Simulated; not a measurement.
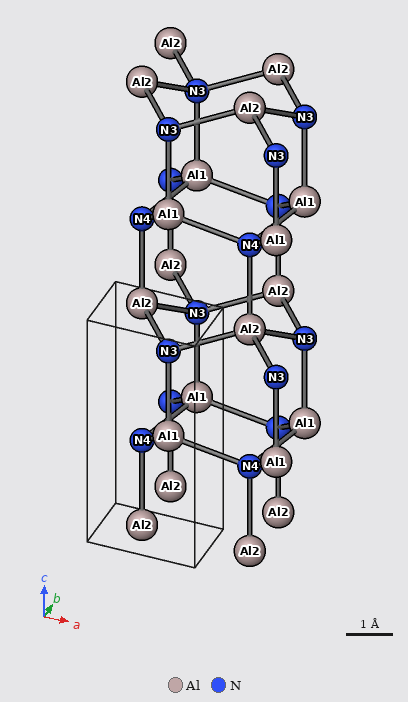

Figure 1. The structure (ball-and-stick view of the cell of the calculation, repeated 2 × 2 × 2, seen slightly off an axis; atoms are numbered from 1 in the order of the input). Near neighbours in the crystal (not all of them lie inside the picture): Al has 4 N at 1.90 to 1.91 Å; N has 4 Al at 1.90 to 1.91 Å.

# From AlN to AlAs

System: AlN (4 atoms in the cell).
Method of run 1: DFT PBE, scalar-relativistic, plane waves, PAW, no spin polarisation.
System of run 2: AlAs (P6₃mc, 4 atoms in the cell).

On run 1: The structure derives from a Materials Project entry. On run 2: The structure was made by swapping elements on the sites of another compound; it need not be a known phase. It belongs to a series of runs on one base structure; here: band edges sought over the zone. Text and figures count atoms from 1; the logs count them from 0 in places.

**Input file, run 1**
```yaml
crystal:
  lattice:
    - [3.1302090416, 0.0, 0.0]
    - [-1.5651045208, 2.7108405492, 0.0]
    - [0.0, 0.0, 5.0180075701]
  atoms:
    - { symbol: Al, position: [0.6666666667, 0.3333333333, 0.499233634] }
    - { symbol: Al, position: [0.3333333333, 0.6666666667, 0.999233634] }
    - { symbol: "N", position: [0.6666666667, 0.3333333333, 0.880766366] }
    - { symbol: "N", position: [0.3333333333, 0.6666666667, 0.380766366] }
basis:
  ecutwfc: 420
kpoints:
  mp_grid: { grid: [9, 9, 6] }
  band_path: { path: [VBM, CBM], npoints: 2 }
hamiltonian:
  xc: pbe
scf:
  occupations: { method: gaussian, width: 0.02 }
output:
  forces: true
  stress: true
  eigenvalues: true
checkpoint:
  read: start.run
  write: ck
  compress: false
  write_wavefunctions: false
  write_every: 100000
```

Command:
```bash
dft run input.yaml --threads 1 --pin off --max-ram 2560MiB --backend cpu --events-out ev --progress --plain --runs-dir out
```

Hardware: 1 thread of Intel Xeon (Sapphire Rapids), 64 GiB of memory available, shared host.

**Output, shortened to warnings, some set-up lines, iterations and results (run 1)**
```
Basis set: ecut = 420 eV, 833 PW (Γ), exchange–correlation on 48×48×72 points (8 copies of the dense FFT grid, shifted against one another)
Symmetry: 12 space group operations
k-points: 48 of 486 (time reversal used)
Initial density: read from a saved state, or passed on in memory by an earlier SCF of this step, an earlier step, the calling program or the single point that the run made first
[...]
SCF iter   1: F=—  HF=-1848.507962 eV  |F-HF|=—  |Δ(HF+E_count)|=         —  Δρ=2.94e-8  dr2=3.11e-13  ethr=8.54e-9  ⟨swp⟩=3.1  Hψ=5619  notcnv=0
SCF iter   2: F=-1848.507962 eV  HF=-1848.507962 eV  |F-HF|=4.55e-13  |Δ(HF+E_count)|=  2.01e-10  Δρ=2.25e-8  dr2=2.17e-13  ethr=1.00e-12  ⟨swp⟩=2.2  Hψ=975  notcnv=0
SCF iter   3: F=-1848.507962 eV  HF=-1848.507962 eV  |F-HF|=0.00e0  |Δ(HF+E_count)|=  4.55e-13  Δρ=1.28e-8  dr2=6.65e-14  ethr=1.00e-12  ⟨swp⟩=1.0  Hψ=576  notcnv=0
SCF iter   4: F=-1848.507962 eV  HF=-1848.507962 eV  |F-HF|=2.27e-13  |Δ(HF+E_count)|=  2.27e-13  Δρ=5.63e-9  dr2=1.09e-14  ethr=1.00e-12  ⟨swp⟩=1.0  Hψ=576  notcnv=0
SCF iter   5: F=-1848.507962 eV  HF=-1848.507962 eV  |F-HF|=2.27e-13  |Δ(HF+E_count)|=  4.55e-13  Δρ=5.15e-9  dr2=9.72e-15  ethr=1.00e-12  ⟨swp⟩=1.0  Hψ=576  notcnv=0
SCF iter   6: F=-1848.507962 eV  HF=-1848.507962 eV  |F-HF|=4.55e-13  |Δ(HF+E_count)|=  2.27e-13  Δρ=3.70e-9  dr2=5.01e-15  ethr=1.00e-12  ⟨swp⟩=1.0  Hψ=1371  notcnv=0
SCF 1 converged in 6 iterations: F = -1848.507962 eV  dr2 = 5.01e-15
NSCF: frozen V_eff on 28 k-points
NSCF: frozen V_eff on 28 k-points
NSCF: frozen V_eff on 28 k-points
NSCF: frozen V_eff on 27 k-points
NSCF: frozen V_eff on 4 k-points
NSCF: frozen V_eff on 3 k-points
NSCF: frozen V_eff on 3 k-points
NSCF: frozen V_eff on 3 k-points
NSCF: frozen V_eff on 3 k-points
NSCF: frozen V_eff on 3 k-points
SCF converged after 6 iterations
Free energy (F): -1848.507962 eV
Harris-Foulkes:  -1848.507962 eV  (|F-HF|=4.55e-13)
Internal energy: -1848.507962 eV  (E = F + TS)
E sigma→0 (E₀):  -1848.507962 eV
Fermi energy:    8.960319 eV
--- Per-component energies (eV) ---
  E_band       = 27.855062
  E_kinetic    = 317.320815
  E_local      = -451.605903  (includes V_loc(G=0)·N_el)
  E_nonlocal   = 110.505328
  E_hartree    = 156.641264
  E_xc         = -203.249993
  E_vxc        = -215.379923  (∫ρ·V_xc dr)
  E_paw        = -1190.067298  (= ΣΔE_a)
  E_vpaw       = -46.267975  (= ΣTr[D̂ρ^β])
  E_aug_tail   = 0.000195  (compensation charges beyond the density's cutoff)
  E_ewald      = -588.052368
  E_smearing   = -0.000000  (= −TS)
  E_closure    = 0.000000  (closes the sum)
  Σ components = -1848.507962   (vs F -1848.507962, Δ=0.00e0)
--- Forces (eV/Å), atoms counted from 1 ---
  atom   1  Al     0.00000000     0.00000000    -0.00041453
  atom   2  Al     0.00000000    -0.00000000    -0.00041453
  atom   3  N      0.00000000    -0.00000000     0.00040267
  atom   4  N     -0.00000000     0.00000000     0.00040267
  max |Σ_I F_I| component: 2.37e-5 eV/Å
--- Stress (GPa, compression-positive) ---
        0.006126      -0.000000      -0.000000
        0.000000       0.006126       0.000000
       -0.000000       0.000000       0.007894
  P = ⅓ Tr σ = 0.0067 GPa (0.067 kbar)
```

The input of run 2 differs as follows (lines with − go, lines with + come):
```diff
-    - [3.1302090416, 0.0, 0.0]
-    - [-1.5651045208, 2.7108405492, 0.0]
-    - [0.0, 0.0, 5.0180075701]
+    - [4.0410635075, 0.0, 0.0]
+    - [-2.0205317538, 3.4996636558, 0.0]
+    - [0.0, 0.0, 6.6445322815]
-    - { symbol: Al, position: [0.6666666667, 0.3333333333, 0.499233634] }
-    - { symbol: Al, position: [0.3333333333, 0.6666666667, 0.999233634] }
-    - { symbol: "N", position: [0.6666666667, 0.3333333333, 0.880766366] }
-    - { symbol: "N", position: [0.3333333333, 0.6666666667, 0.380766366] }
+    - { symbol: Al, position: [0.6666666667, 0.3333333333, 0.5027957395] }
+    - { symbol: Al, position: [0.3333333333, 0.6666666667, 1.0027957395] }
+    - { symbol: As, position: [0.6666666667, 0.3333333333, 0.8772042605] }
+    - { symbol: As, position: [0.3333333333, 0.6666666667, 0.3772042605] }
-  mp_grid: { grid: [9, 9, 6] }
+  mp_grid: { grid: [9, 9, 4] }
```

How does run 2 compare with run 1?

The total energies belong to different systems, so their difference says nothing on which is more stable or more accurate. The gap on the mesh goes from 4.03 to 1.70 eV. The volume per atom goes from 10.65 to 23.49 Å³. The irreducible k-points go from 48 to 36. The plane waves at Γ go from 833 to 1811. On the same kind of shared host run 2 took about 3 times as long.

**Output, shortened to warnings, some set-up lines, iterations and results (run 2)**
```
Basis set: ecut = 420 eV, 1811 PW (Γ), exchange–correlation on 60×60×90 points (8 copies of the dense FFT grid, shifted against one another)
Symmetry: 12 space group operations
k-points: 36 of 324 (time reversal used)
Initial density: read from a saved state, or passed on in memory by an earlier SCF of this step, an earlier step, the calling program or the single point that the run made first
[...]
SCF iter   1: F=—  HF=-10789.209240 eV  |F-HF|=—  |Δ(HF+E_count)|=         —  Δρ=3.11e-7  dr2=6.17e-11  ethr=3.37e-8  ⟨swp⟩=3.0  Hψ=5895  notcnv=0
SCF iter   2: F=-10789.209240 eV  HF=-10789.209240 eV  |F-HF|=2.73e-11  |Δ(HF+E_count)|=   1.84e-8  Δρ=1.59e-7  dr2=2.45e-11  ethr=1.00e-12  ⟨swp⟩=5.2  Hψ=2862  notcnv=0
SCF 1 converged in 2 iterations: F = -10789.209240 eV  dr2 = 2.45e-11
NSCF: frozen V_eff on 28 k-points
NSCF: frozen V_eff on 28 k-points
NSCF: frozen V_eff on 28 k-points
NSCF: frozen V_eff on 26 k-points
NSCF: frozen V_eff on 17 k-points
NSCF: frozen V_eff on 10 k-points
NSCF: frozen V_eff on 11 k-points
NSCF: frozen V_eff on 11 k-points
NSCF: frozen V_eff on 8 k-points
NSCF: frozen V_eff on 2 k-points
NSCF: frozen V_eff on 8 k-points
NSCF: frozen V_eff on 2 k-points
NSCF: frozen V_eff on 3 k-points
SCF converged after 2 iterations
Free energy (F): -10789.209240 eV
Harris-Foulkes:  -10789.209240 eV  (|F-HF|=2.73e-11)
Internal energy: -10789.209240 eV  (E = F + TS)
E sigma→0 (E₀):  -10789.209240 eV
Fermi energy:    6.933046 eV
--- Per-component energies (eV) ---
  E_band       = -544.989504
  E_kinetic    = 251.616830
  E_local      = -4285.329806  (includes V_loc(G=0)·N_el)
  E_nonlocal   = -1320.112442
  E_hartree    = 2284.723142
  E_xc         = -237.306753
  E_vxc        = -215.712898  (∫ρ·V_xc dr)
  E_paw        = -4606.081038  (= ΣΔE_a)
  E_vpaw       = 455.102347  (= ΣTr[D̂ρ^β])
  E_aug_tail   = 0.000012  (compensation charges beyond the density's cutoff)
  E_ewald      = -2876.719187
  E_smearing   = -0.000000  (= −TS)
  E_closure    = -0.000000  (closes the sum)
  Σ components = -10789.209240   (vs F -10789.209240, Δ=0.00e0)
--- Forces (eV/Å), atoms counted from 1 ---
  atom   1  Al     0.00000000    -0.00000000    -0.00455977
  atom   2  Al    -0.00000000     0.00000000    -0.00455977
  atom   3  As     0.00000000    -0.00000000     0.00455522
  atom   4  As    -0.00000000    -0.00000000     0.00455522
  max |Σ_I F_I| component: 9.09e-6 eV/Å
--- Stress (GPa, compression-positive) ---
        0.013477      -0.000000       0.000000
       -0.000000       0.013477       0.000000
        0.000000       0.000000      -0.024272
  P = ⅓ Tr σ = 0.0009 GPa (0.009 kbar)
```

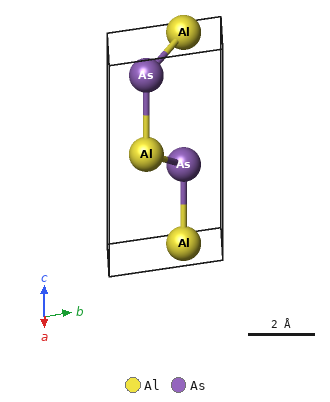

Figure 2. The input structure of run 2 (ball-and-stick view of the cell of the calculation, seen at an oblique angle).

**The two runs side by side**

| quantity | run 1 | run 2 |
| --- | --- | --- |
| outcome | converged | converged |
| free energy per atom (eV) | −462.1270 | −2697.3023 |
| gap on the mesh (eV) | 4.03 | 1.70 |
| pressure (GPa) | 0.01 | 0.00 |
| volume per atom (Å³) | 10.65 | 23.49 |
| largest force (eV/Å) | 0.000 | 0.005 |
| irreducible k-points | 48 | 36 |
| plane waves at Γ | 833 | 1811 |
| wall time (shared host) | 3.5 s | 10 s |
